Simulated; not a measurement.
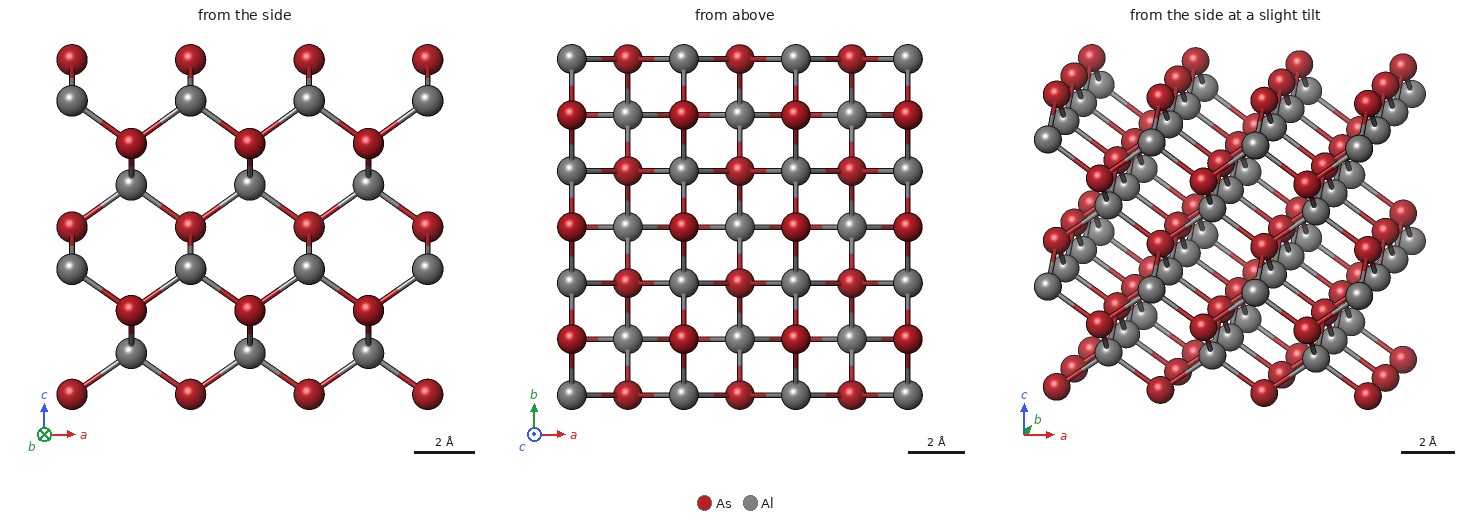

A ball-and-stick picture of a periodic slab, seen from the side, from above and from the side at a slight tilt. The surface normal points up in side views; the vacuum is left out. 3×3 cells are drawn in the plane, with atoms at the edges repeated.

The cell holds 4 Al, 5 As. The slab was cut from bulk AlAs (F-43m).

Which species face the vacuum on either side?

Answer. The top face ends in As, the bottom face in As. The two faces are alike.

How far apart are the outermost atoms along the normal?

Answer. About 11 Å from the lowest to the highest atom.

What is the stacking of atomic planes, top to bottom?

Answer. Nine planes: As / Al / As / Al / As / Al / As / Al / As.

On which plane does the slab lie?

Answer. (1 0 0).

Origin of the cell: a structure as deposited in the Crystallography Open Database, from which, or from its relaxed cell, a slab was cut. The atoms were relaxed in a fixed cell with DFT PBEsol, scalar-relativistic, plane waves, PAW.

Run time: the PBEsol relaxation behind this (9 atoms in its input) needed 2.6 min on one thread of Arm Neoverse V1, with a peak memory of 0.63 GiB. The host was shared with other jobs. The program was a development build.
